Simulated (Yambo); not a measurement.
System: antifluorite-type K₂Se, space group Fm-3m (No. 225), 3 atoms in the primitive cell; cubic a = 7.676 Å. Starting point: LDA, PseudoDojo 0.4.1 SR LDA stringent, no spin polarisation, no spin-orbit coupling, 4×4×4 k mesh, 1415 eV cutoff, fixed occupations (Yambo 5.3.0). Many-body step: G0W0 with frequency dependence of W plasmon pole, bands in the response 71, bands in the self-energy 71, cutoff of the response matrix 18 Ry and cutoff of exchange and Vxc 104 Ry.

In LDA the smallest gap over these k points is 1.90 eV, with direct gaps of 2.04 eV at Γ and 3.19 eV at X.

**What does G0W0 give?**

Over the k points that were corrected, the smallest gap goes from 1.90 eV in LDA (X to Γ) to 3.36 eV in G0W0 (X to Γ), a change of +1.46 eV (+77 %). Counted from the valence top, the lowest empty level moves by +1.46 eV at Γ and +1.43 eV at X: a spread of 0.03 eV on a mean of 1.45 eV, so one scissor shift describes this level well. Only two empty levels a point were corrected, so a higher one could drop under them. The quasiparticle weight (renormalisation factor) lies between 0.80 and 0.85 for the top filled and first empty levels.

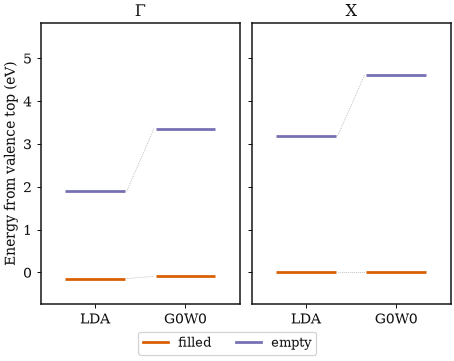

Levels at Γ and X in LDA and in G0W0, each set counted from its own valence top. Only the states that were corrected are drawn, so degenerate partners can be missing.

| k point | LDA direct gap (eV) | G0W0 direct gap (eV) |
| --- | --- | --- |
| Γ | 2.04 | 3.45 |
| X | 3.19 | 4.62 |

The screening block or the number of bands is too small for a converged GW gap. Spin-orbit coupling is left out, which matters for Se. The k mesh is thin for GW. Bands, cutoffs and mesh are finite, so these values aren't at the basis limit.

Time and hardware: the Yambo run behind this (3 atoms in its input) took 32 min (wall time) on one thread of Arm Neoverse V2. The host was shared, so the time is rough. The ground-state run before it isn't counted.
